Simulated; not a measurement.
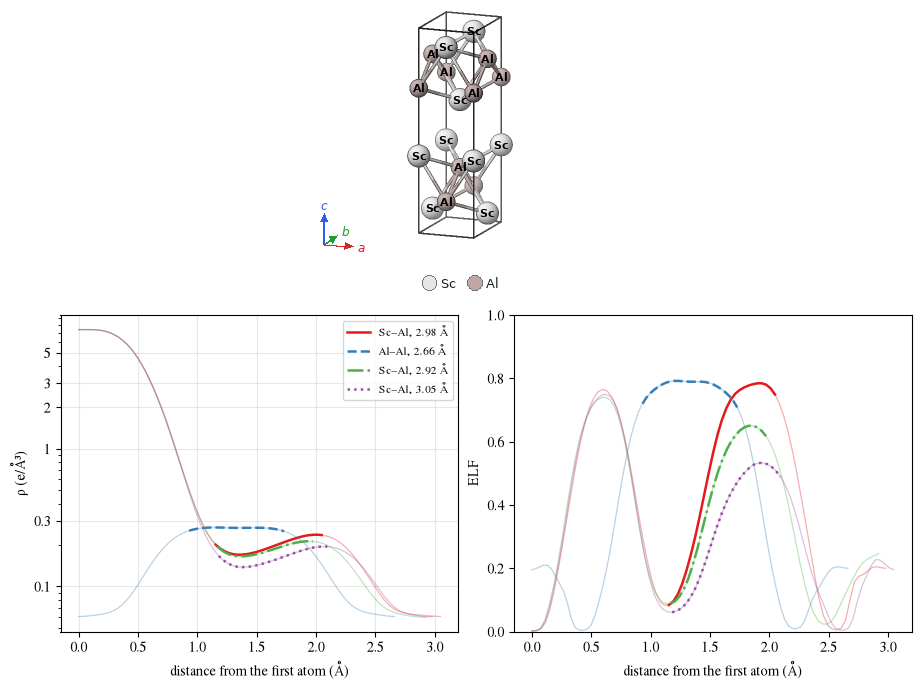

Figure 1: ScAl. Valence charge density (pseudo) and ELF along straight lines between neighbouring atoms. Thin, pale parts lie inside the atomic spheres. The structure is drawn too.

Space group Pmmn; a cell that goes back to a database of computed crystals (as listed there, or changed since), not necessarily the ambient phase; not relaxed (largest force 0.4 eV/Å); computed pressure about −3 GPa in this cell.

Level of theory: DFT r2SCAN, scalar-relativistic, plane waves, PAW.

Core electrons are frozen (PAW), and the valence fields are smoothed inside the atomic spheres.

```xyz
8
Lattice="-3.3680 0.0000 0.0000 0.0000 0.0000 -4.3406 0.0000 -12.0374 0.0000" Properties=species:S:1:pos:R:3 pbc="T T T"
Sc    0.0000   -0.9900   -2.1703
Sc   -1.6840   -7.5087   -2.1703
Sc    0.0000   -4.5287    0.0000
Sc   -1.6840  -11.0475    0.0000
Al    0.0000  -10.0487   -2.1703
Al   -1.6840   -3.5300   -2.1703
Al    0.0000   -8.5075    0.0000
Al   -1.6840   -1.9887    0.0000
```

Question: Compare the contacts.

Answer: Sc–Al (2.98 Å): ρ at the midpoint is about 0.18 e/Å³; the ELF peaks at about 0.80 in the valence shell of Al, 1.0 Å from its nucleus, and is about 0.50 at the midpoint.
Al–Al (2.66 Å): ρ is about 0.27 e/Å³ halfway; the ELF peaks at about 0.80 between the atoms.
Sc–Al (2.92 Å): ρ at the midpoint is about 0.17 e/Å³; the ELF peaks at about 0.65 in the valence shell of Al, 1.1 Å from its nucleus, and is about 0.35 at the midpoint.
Sc–Al (3.05 Å): ρ is about 0.14 e/Å³ halfway; the ELF peaks at about 0.55 in the valence shell of Al, 1.1 Å from its nucleus, and is about 0.30 at the midpoint: no localised pair shows between them.

Timing: the r2SCAN single point behind this (8 atoms in its input) took 21 s of wall time on 2 threads of AMD EPYC 9R45 (Zen 5), with a peak memory of 1.3 GiB. The command was `dft run input.yaml --threads 2 --pin off --max-ram 5120MiB --backend cpu --events-out ev --progress --plain --runs-dir out`. The host was shared with other jobs. The program was a development build.
